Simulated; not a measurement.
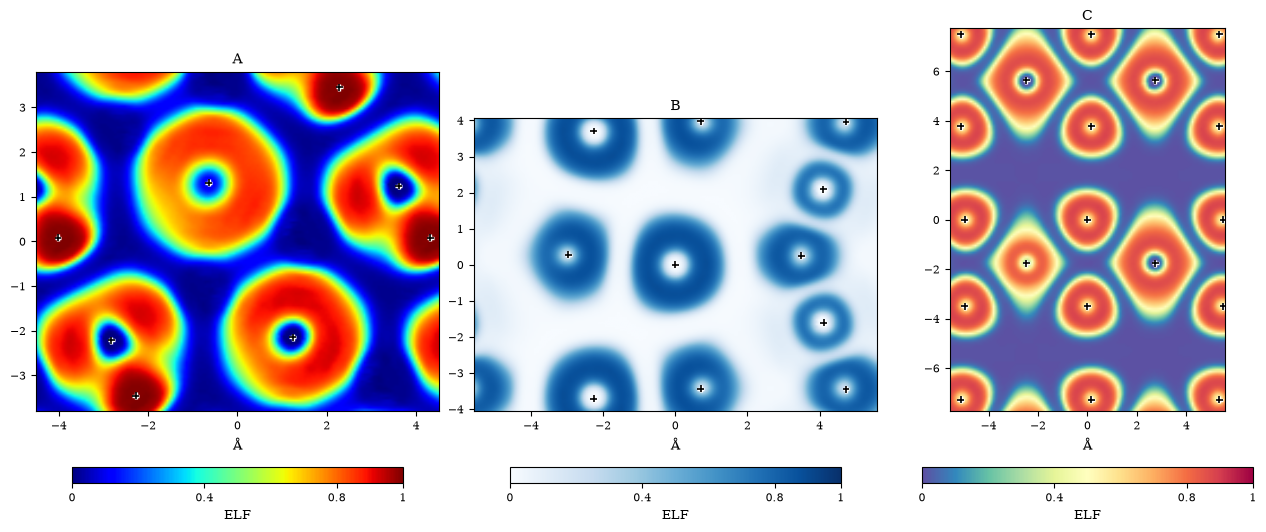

The electron localisation function of 3 systems, each on a plane through atoms (crosses mark nuclei in the plane).

Computed with DFT, PBE, plane-wave PAW, default files, scalar-relativistic.

System 1: Li₈H₈SeS₇ (cell with a defect), the (101̄) plane of the calculation cell. 

```xyz
24
Lattice="-6.1569 0.0000 5.5148 6.1569 -5.6184 0.0000 6.1569 5.6184 0.0000" Properties=species:S:1:pos:R:3 pbc="T T T"
Li    3.0443   -0.0542    2.7087
Li    3.0867    2.7990    0.0109
Li    3.0435   -2.7433    0.0736
Li   -3.0750   -0.0011    2.7696
Li   -0.0034   -0.0011    2.7696
Li    6.1920   -2.7433    0.0736
Li    6.1486    2.7990    0.0109
Li    6.1910   -0.0542    2.7087
H     1.4794   -2.4483    3.1303
H     1.4609    0.4307    0.2976
H     7.7744    0.4307    0.2976
H     1.5990    3.1701    3.1303
H     4.6177    2.4593    2.9893
H    10.7745   -0.4173    0.3142
H     4.6177   -0.4006    0.3162
H     4.6176   -3.2143    3.0815
Se    4.6177    1.4646    4.0840
S     4.6176    4.2803    1.3085
S     4.6177   -1.3259    1.3050
S    -1.5392    1.4713    4.0632
S     1.5443   -1.4751    4.0700
S     1.5366    1.3337    1.3042
S     7.6988    1.3336    1.3042
S     1.5341    4.1433    4.0700
```

System 2: RbSbWO₆, the (100) plane of the conventional cell. Space group Ima2; a cell that goes back to a database of computed crystals (as listed there, or changed since), not necessarily the ambient phase; not relaxed (largest force 0.7 eV/Å); computed pressure about −3 GPa in this cell.

```yaml
crystal:
  lattice:
    - [-7.30351, 0.00000, 0.00000]
    - [0.00000, 10.48457, 0.00000]
    - [0.00000, 0.00000, -7.41651]
  atoms:
    - { symbol: Rb, position: [0.25000, 0.35788, 0.96493] }
    - { symbol: Rb, position: [0.75000, 0.85788, 0.46493] }
    - { symbol: Rb, position: [0.75000, 0.64212, 0.96493] }
    - { symbol: Rb, position: [0.25000, 0.14212, 0.46493] }
    - { symbol: Sb, position: [0.50000, 0.00000, 0.99887] }
    - { symbol: Sb, position: [0.00000, 0.50000, 0.49887] }
    - { symbol: Sb, position: [0.00000, 0.00000, 0.99887] }
    - { symbol: Sb, position: [0.50000, 0.50000, 0.49887] }
    - { symbol: W, position: [0.75000, 0.25057, 0.24773] }
    - { symbol: W, position: [0.25000, 0.75057, 0.74773] }
    - { symbol: W, position: [0.75000, 0.24943, 0.74773] }
    - { symbol: W, position: [0.25000, 0.74943, 0.24773] }
    - { symbol: O, position: [0.25000, 0.42561, 0.50185] }
    - { symbol: O, position: [0.75000, 0.92561, 0.00185] }
    - { symbol: O, position: [0.75000, 0.30905, 0.99938] }
    - { symbol: O, position: [0.25000, 0.80905, 0.49938] }
    - { symbol: O, position: [0.93979, 0.12786, 0.80759] }
    - { symbol: O, position: [0.43979, 0.62786, 0.30759] }
    - { symbol: O, position: [0.56125, 0.12690, 0.19203] }
    - { symbol: O, position: [0.06125, 0.62690, 0.69203] }
    - { symbol: O, position: [0.93875, 0.12690, 0.19203] }
    - { symbol: O, position: [0.43875, 0.62690, 0.69203] }
    - { symbol: O, position: [0.56021, 0.12786, 0.80759] }
    - { symbol: O, position: [0.06021, 0.62786, 0.30759] }
    - { symbol: O, position: [0.75000, 0.57439, 0.50185] }
    - { symbol: O, position: [0.25000, 0.07439, 0.00185] }
    - { symbol: O, position: [0.75000, 0.19095, 0.49938] }
    - { symbol: O, position: [0.25000, 0.69095, 0.99938] }
    - { symbol: O, position: [0.56125, 0.37310, 0.69203] }
    - { symbol: O, position: [0.06125, 0.87310, 0.19203] }
    - { symbol: O, position: [0.93979, 0.37214, 0.30759] }
    - { symbol: O, position: [0.43979, 0.87214, 0.80759] }
    - { symbol: O, position: [0.56021, 0.37214, 0.30759] }
    - { symbol: O, position: [0.06021, 0.87214, 0.80759] }
    - { symbol: O, position: [0.93875, 0.37310, 0.69203] }
    - { symbol: O, position: [0.43875, 0.87310, 0.19203] }
```

System 3: K₁₆S₇O (cell with a defect), the (11̄0) plane of the calculation cell. 

```
K O S
1.0
     0.00000    7.39100    7.39100
     7.39100    0.00000    7.39100
     7.39100    7.39100    0.00000
K O S
16 1 7
Direct
  0.11848 0.11848 0.11848
  0.11848 0.11848 0.64456
  0.11848 0.64456 0.11848
  0.12135 0.62622 0.62622
  0.64456 0.11848 0.11848
  0.62622 0.12135 0.62622
  0.62622 0.62622 0.12135
  0.62622 0.62622 0.62622
  0.37378 0.37378 0.37378
  0.37378 0.37378 0.87865
  0.37378 0.87865 0.37378
  0.35544 0.88152 0.88152
  0.87865 0.37378 0.37378
  0.88152 0.35544 0.88152
  0.88152 0.88152 0.35544
  0.88152 0.88152 0.88152
  0.00000 0.00000 0.00000
  0.00000 0.00000 0.50000
  0.00000 0.50000 0.00000
  0.00000 0.50000 0.50000
  0.50000 0.00000 0.00000
  0.50000 0.00000 0.50000
  0.50000 0.50000 0.00000
  0.50000 0.50000 0.50000
```

Q: Which map belongs to which system?

A: Panel A is system 1, Li₈H₈SeS₇: the plane holds H, Se and S. S–H (1.35 Å): the ELF climbs to about 1 towards the hydrogen, as it does in any bond to H: an ordinary covalent bond to hydrogen. Panel B is system 2, RbSbWO₆: the plane holds Rb, W and O. W–O (1.94 Å): the ELF peaks at about 0.80 in the valence shell of O, 0.6 Å from its nucleus, and drops to about 0.25 between the two atoms. Panel C is system 3, K₁₆S₇O: the plane holds K, O and S. K–O (3.03 Å): the ELF is about 0.05 at the midpoint; a closed-shell, largely ionic contact.

Run times: 3 timed runs behind this (inputs of 18 to 24 atoms) needed 1.9 to 3.3 min of wall time each, on one thread of various AMD EPYC and Intel Xeon processors. Launch command of the longest: `dft run input.yaml --threads 1 --pin off --max-ram 3072MiB --backend cpu --events-out ev --progress --plain --runs-dir out`. The hosts were shared, and the program was a development build.
